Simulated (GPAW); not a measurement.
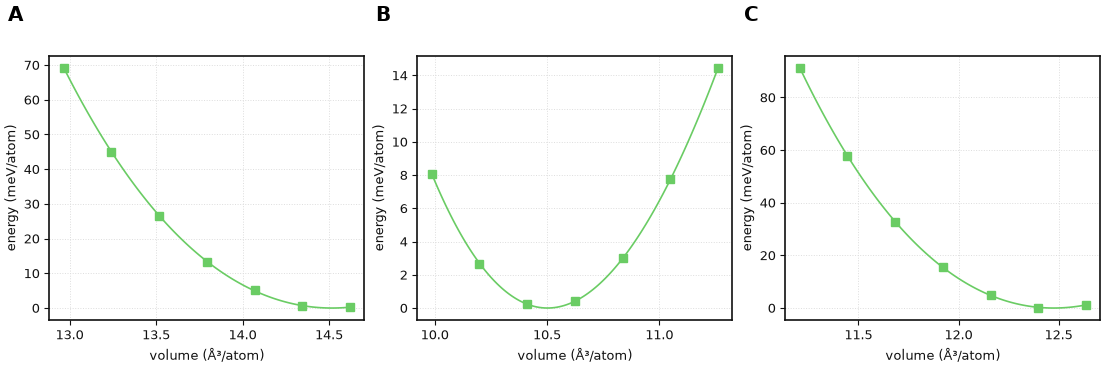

Each panel shows the energy against volume for one of these solids: Cu₃N, Pm-3m (No. 221); LuH₂, Fm-3m (No. 225); SnO₂, P4_2/mnm (No. 136).

Calculation (GPAW 26.7.0): PAW DFT in plane waves, on a grid or in atomic orbitals, no spin polarisation; energies at scaled volumes of the given cell, shape and fractions fixed, counted from the fit's minimum, third-order Birch-Murnaghan fit. Level: optB88-vdW.

Q: Match the panels to the solids.

A: A is Cu₃N (energy from 0.30 meV/atom to 69.23 meV/atom, V0 14.52 Å³/atom, B0 109 GPa); B is LuH₂ (energy from 0.25 meV/atom to 14.46 meV/atom, V0 10.5 Å³/atom, B0 94.4 GPa); C is SnO₂ (energy from 0.17 meV/atom to 91.29 meV/atom, V0 12.47 Å³/atom, B0 185 GPa).

For LuH₂, limits of the calculation: compensation charges of f shells cut short.

For SnO₂, limits of the calculation: coarse k mesh; the atomic fractions, and in a volume scan the shape, are frozen while scaling, which makes layered, chain and framework solids too stiff.

Time and hardware: 3 timed runs behind this (optB88-vdW equation of state; inputs of 3 to 6 atoms) took 1.7 to 5.8 min of wall time each, on one thread of various Arm Neoverse and Intel Xeon processors. The hosts were shared, so the times are rough.
